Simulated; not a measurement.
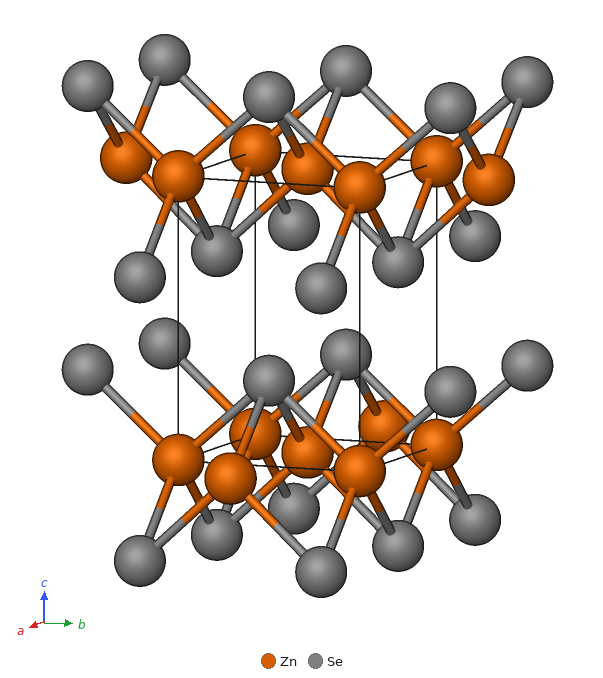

A ball-and-stick picture of a crystal structure, seen slightly off an axis. Thin lines show the simulation cell, with boundary atoms drawn in all their periodic places. Atoms just outside the outline that bond to atoms inside are added.

The run was set up as follows:
```yaml
crystal:
  lattice:
    - [4.0284233514, 0.0, 0.0]
    - [0.0, 4.0284233514, 0.0]
    - [0.0, 0.0, 5.862136995]
  atoms:
    - { symbol: Zn, position: [0.0, 0.0, 0.0027695] }
    - { symbol: Zn, position: [0.5, 0.5, 0.0027695] }
    - { symbol: Se, position: [0.0, 0.5, 0.3016213279] }
    - { symbol: Se, position: [0.5, 0.0, 0.692839672] }
basis:
  ecutwfc: 420
kpoints:
  mp_grid: { grid: [8, 8, 6] }
hamiltonian:
  xc: pbe
scf:
  occupations: { method: gaussian, width: 0.02 }
output:
  forces: true
  stress: true
  eigenvalues: true
```
Run as:
```sh
dft run input.yaml --threads 1 --pin off --max-ram 1331MiB --backend cpu --events-out ev --progress --plain --runs-dir out
```

Electronic-structure method: unnamed code, DFT PBE, scalar-relativistic, plane waves, PAW. Parameters: a 420 eV plane-wave basis, 8×8×6 k-mesh, Gaussian smearing of 0.02 eV, no spin polarisation.

Metal or not?

A semiconductor at this level, with a gap of 0.85 eV on the k-mesh (the true edges may lie between mesh points, so the gap can be somewhat smaller).

State the hydrostatic pressure.

The computed pressure is -5.3 GPa (stretched: it would shrink). The stress isn't hydrostatic: its largest component is 11.0 GPa in size.

The structure comes from a structure listed in the Materials Project. The cell was then strained or its atoms displaced on purpose. A calculation with the program used it as input.

At this level of theory the cell isn't at rest (stretched, at -5 GPa and forces up to 2.3 eV/Å), so its distances can differ from those at equilibrium, the more so the softer the solid.

The PBE single point behind this (4 atoms in its input) needed 34 s of wall time on one thread (processor not recorded). The program was a development build.
